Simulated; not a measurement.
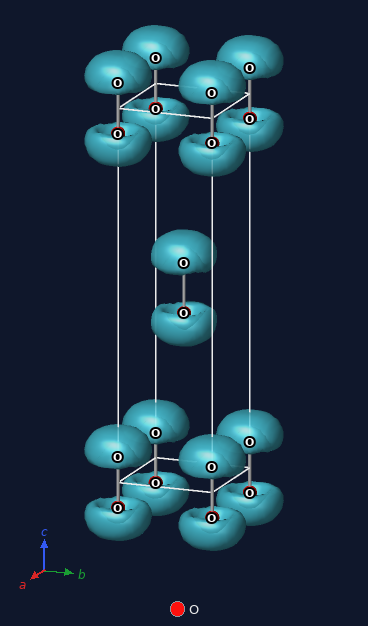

*O. Isosurface of the electron localisation function at 0.8 (cyan), seen slightly off an axis. Only the valence region is drawn (cores and ρ < 0.01 e/Å³ removed). Sticks mark near contacts.*

Space group I4/mmm (the run itself found Fmmm).

These are results of an electronic-structure code, DFT PBEsol, scalar-relativistic, plane waves, PAW, not measurements.

Input

```
crystal:
  lattice:
    - [0.0, 1.6579205657, 4.4867638084]
    - [1.6569651308, 0.0, 4.4867638084]
    - [1.6569651308, 1.6579205657, 0.0]
  atoms:
    - { symbol: O, position: [0.0671539947, 0.0671539947, 0.9328460053] }
    - { symbol: O, position: [0.9328460053, 0.9328460053, 0.0671539947] }
basis:
  ecutwfc: 420
kpoints:
  mp_grid: { grid: [18, 18, 18] }
  band_path:
    path:
      - [[0.0, 0.0, 0.0], [0.5, 0.0, 0.5], [0.5, 0.03438382, 0.53438382]]
      - [[0.5, 0.96561618, 0.46561618], [0.5, 0.5, 0.0], [0.9661533, 0.5, 0.4661533]]
      - [[0.0338467, 0.5, 0.5338467], [0.0, 0.5, 0.5], [0.24788786, 0.74788786, 0.5]]
      - [[0.75211214, 0.25211214, 0.5], [0.5, 0.0, 0.5]]
    npoints: 14
hamiltonian:
  xc: pbesol
scf:
  occupations: { method: gaussian, width: 0.1 }
  n_extra_bands: 6
output:
  forces: true
  stress: true
  eigenvalues: true
  populations: true
  dos: { projected: true, de: 0.02, nscf_kmesh: { grid: [27, 27, 27] } }
  bader: true
  write_density: true
  write_potential: true
  elf: true
  volumetric_format: npy
```

Launched as:

```sh
dft run input.yaml --threads 1 --pin off --max-ram 2560MiB --backend cpu --events-out ev --progress --plain --runs-dir out
```

Below, planes, directions and counts refer to the conventional cell (a = 2.34 Å, b = 2.34 Å, c = 8.97 Å, α = 90.00°, β = 90.00°, γ = 90.03°).

Where are the electrons localised?

At this value the surface marks out four lobes on O, pointing away from the bonds (lone pairs, which may merge into one lobe), counted in one cell of 4 atoms. Any copies at cell faces, edges or corners count once. Along the contacts the grid gives the following. O–O (1.21 Å): the ELF peaks at about 0.75 between the atoms.

Does the calculation make it a metal, or give it a gap?

It is gapless in this calculation (a metal or semimetal).

Timing: the PBEsol single point behind this (2 atoms in its input) needed 51 s (wall time) on one thread of Arm Neoverse V1, with a peak memory of 0.72 GiB. The host was shared, so the time is rough. The program was a development build.
